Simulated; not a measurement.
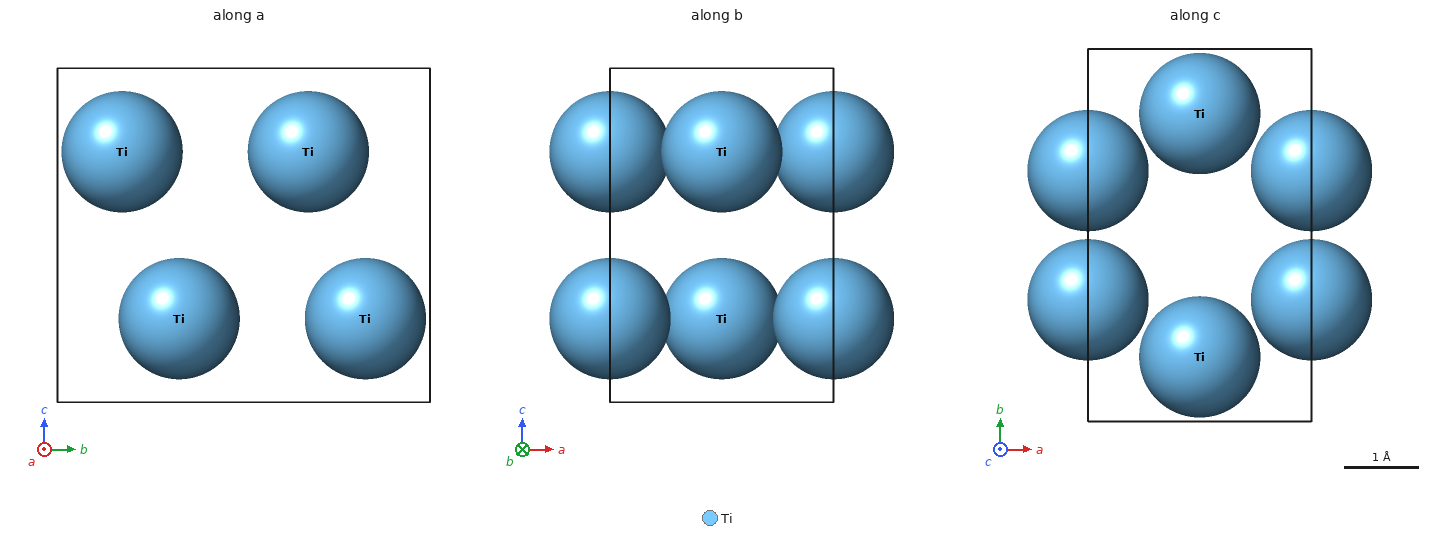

Structure drawing (spheres-only), viewed along the a axis, along the b axis and along the c axis. The conventional unit cell is outlined; an atom on or near a face, edge or corner is repeated at each equivalent position.

Determine the atoms per cell.

Answer. 4 (titanium), counting shared atoms by their share.

Give the crystal system and centring.

Answer. Base-centred orthorhombic.

State the space group and its number.

Answer. Cmcm (No. 63), with Ti on 4c.

The structure comes from a structure based on an entry of the Crystallography Open Database. It was relaxed with DFT PBE, scalar-relativistic, plane waves, PAW under a constraint or pressure on the cell, so some stress remains.

Time and hardware: a run of the PBE cell relaxation behind this (10 atoms in its input) took 59 s of wall time on 8 threads of Arm Neoverse V1, with a peak memory of 1.5 GiB. The host was shared with other jobs. The program was a development build.
